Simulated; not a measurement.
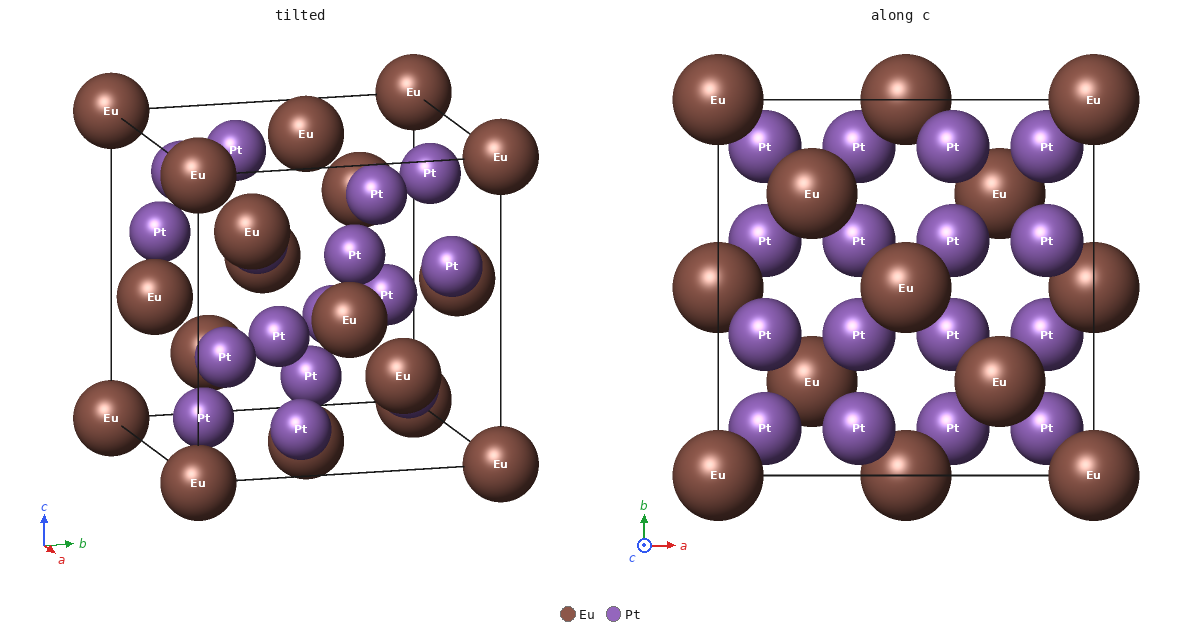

An orthographic spheres-only view of the structure, slightly off an axis and along the c axis. The conventional unit cell is drawn as a box. Cell: a = 7.79 Å, b = 7.79 Å, c = 7.79 Å, α = 90.00°, β = 90.00°, γ = 90.00°.

This is a structure as deposited in the Crystallography Open Database, scaled to 102.4 % of the listed volume, not relaxed. It went into a calculation with the program.

> Describe the crystal.

Formula: EuPt₂. It belongs to space group Fd-3m (No. 227) and has a face-centred cubic lattice. Among the common structure types it is cubic Laves phase (C15, MgCu₂ type). Content of the cell: 8 Eu, 16 Pt (Z = 8). The neighbours of Eu are twelve Pt and four Eu (about 3.2 Å to Pt, 3.4 Å to Eu). Each Pt has six Eu and six Pt (about 3.2 Å to Eu, 2.8 Å to Pt).

The calculation: DFT, PAW plane waves, PBE+U, with a 420 eV plane-wave basis, k-points about 0.33 Å⁻¹ apart, Fermi-Dirac smearing of 0.1 eV, U_eff = 5.12 eV on Eu f, collinear spins.

> Which atoms carry magnetic moments in this run, and how do they order?

The state reached is ferromagnetic. Sizes: Eu 6.9 μB; net moment 28.3 μB in the run's cell of 12 atoms.

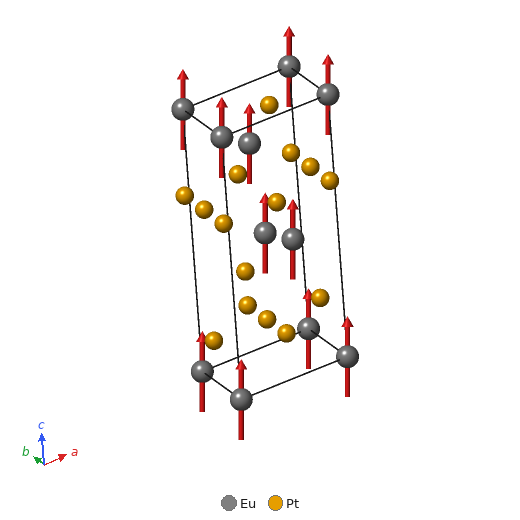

Site moments above 0.25 μB as arrows, small induced ones on non-metal atoms left out (red along the largest or up, blue against, purple across). The run's cell of 12 atoms is drawn in a reduced setting, so axes and origin can differ from the first picture.

> What is the band gap, if any?

A metal: bands cross the Fermi level.

> List the Bader charges.

Eu +1.24 e; Pt -0.62 e.

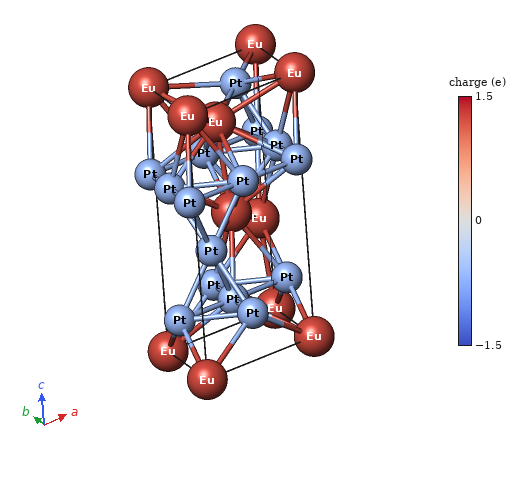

The atoms coloured by those charges. The run's cell of 12 atoms is drawn in a reduced setting, so axes and origin can differ from the first picture.

> Is the structure in equilibrium?

No. The largest force is 0.02 eV/Å. The pressure is 2.2 GPa, so the cell would expand.

The run behind this (12 atoms in its input) took 85 s of wall time on 2 threads (processor not recorded). The program was a development build.
